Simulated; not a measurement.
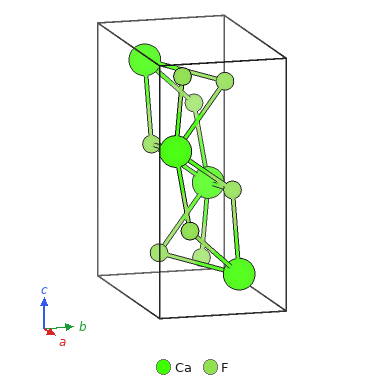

System: CaF₂, space group Pnma (No. 62). The picture shows the conventional cell.

Starting cell:
```
CELL_PARAMETERS angstrom
5.92742 0.00000 0.00000
0.00000 3.56194 0.00000
0.00000 0.00000 6.97124
ATOMIC_POSITIONS crystal
Ca 0.24907 0.25000 0.88882
Ca 0.75093 0.75000 0.11118
Ca 0.74907 0.25000 0.61118
Ca 0.25093 0.75000 0.38882
F 0.47879 0.25000 0.16464
F 0.52121 0.75000 0.83536
F 0.97879 0.25000 0.33536
F 0.02121 0.75000 0.66464
F 0.64270 0.75000 0.42613
F 0.35730 0.25000 0.57387
F 0.14270 0.75000 0.07387
F 0.85730 0.25000 0.92613
```

Method: third-order Birch-Murnaghan fit to density functional energies at scaled volumes of the given relaxed cell, shape and atoms relaxed at each volume (as far as symmetry leaves them free); energies count from the fitted minimum; plane waves with PAW datasets, Γ-centred k mesh. Level: r2SCAN, no spin polarisation.

wave cutoff 500 eV; k mesh 4×6×4; occupations Gaussian; smearing width 0.02 eV.

Describe the result: the energy above the minimum and pressure against volume. The volume takes the values 10.794, 11.161, 11.529, 11.897, 12.265, 12.633, 13.001, 13.492 Å³/atom.

A third-order Birch–Murnaghan fit gives V0 = 12.27 Å³/atom, B0 = 82.5 GPa and B′ = 6.0. The energy above the minimum is 62.0 meV/atom at volume 10.794 Å³/atom and 24.9 meV/atom at 13.492 Å³/atom; the lowest computed point is at volume 12.265 Å³/atom (−0.1 meV/atom). The pressure falls from 15.34 GPa at volume 10.794 Å³/atom to −5.67 GPa at 13.492 Å³/atom, and changes sign near 12.27 Å³/atom.

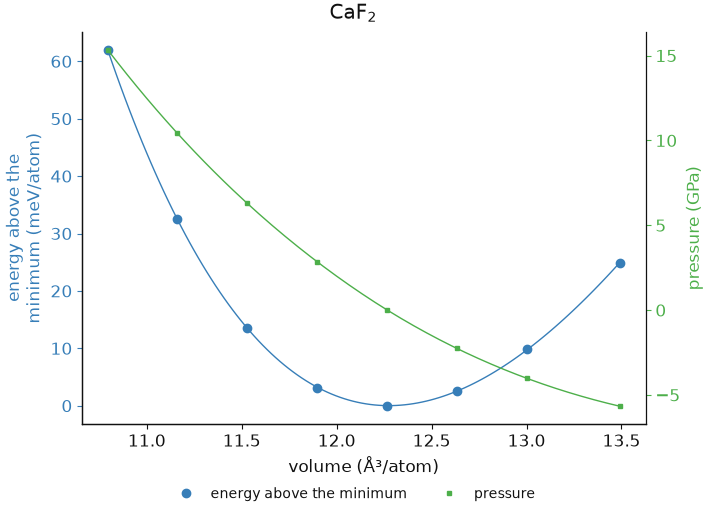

Wall times with 12 atoms in the input, where recorded: r2SCAN fixed-volume relaxation (7 runs), 82 s to 1.7 min each; r2SCAN cell relaxation, 89 s. They ran on 2 threads of Arm Neoverse V2. Launch command: `dft run input.yaml --threads 2 --pin off --max-ram 5120MiB --backend cpu --events-out ev --progress --plain --runs-dir out`. Each time covers all that its run computed. The hosts were shared, and the program was a development build.
